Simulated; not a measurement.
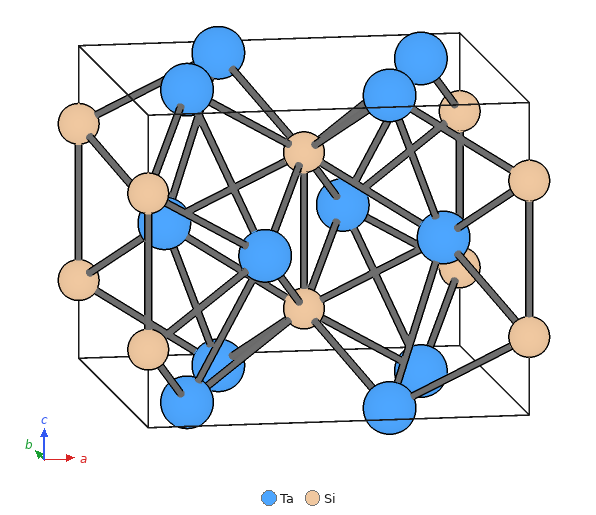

Ball-and-stick representation of a periodic structure, projected slightly off an axis. One conventional unit cell is framed, with atoms on its boundary repeated. Cell: a = 6.19 Å, b = 6.19 Å, c = 5.08 Å, α = 90.00°, β = 90.00°, γ = 90.00°.

Provenance: a structure listed in the Materials Project. Earlier steps of the study may have refined or changed the cell and positions. It was run through an electronic-structure code as a DFT input.

### What is this?

Chemical formula Ta$_{2}$Si. Its lattice is body-centred tetragonal, its space group I4/mcm (No. 140). It has 12 atoms to the cell (8 Ta, 4 Si). Numbers of contacts at bonding distance: Ta 7 and Si 10. Some metal-metal contacts may not be counted.

The calculation used an electronic-structure code, DFT r2SCAN, scalar-relativistic, plane waves, PAW, with a basis cut at 500 eV, k-points about 0.16 Å⁻¹ apart, Gaussian smearing of 0.1 eV, no spin polarisation.

### What is the electronic character?

No gap: in this calculation bands cross the Fermi level.

### Give the Bader charge of each element.

Ta +0.69 e; Si -1.38 e.

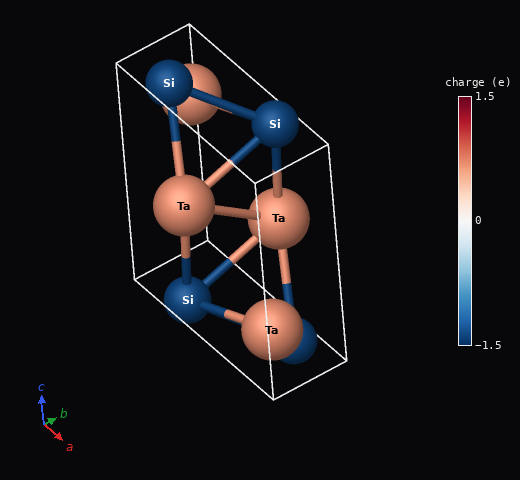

The atoms coloured by those charges. The run's cell of 6 atoms is drawn, so axes and origin can differ from the first picture.

### Is the structure in equilibrium?

No. The largest force is 0.07 eV/Å, on Ta. The pressure is -3.2 GPa, so the cell would contract.

Run time: the r2SCAN single point behind this (6 atoms in its input) needed 3.3 min of wall time on one thread of Intel Xeon Platinum 8375C (Ice Lake), with a peak memory of 1.3 GiB. The command was `dft run input.yaml --threads 1 --pin off --max-ram 2560MiB --backend cpu --events-out ev --progress --plain --runs-dir out`. The host was shared, and the program was a development build.
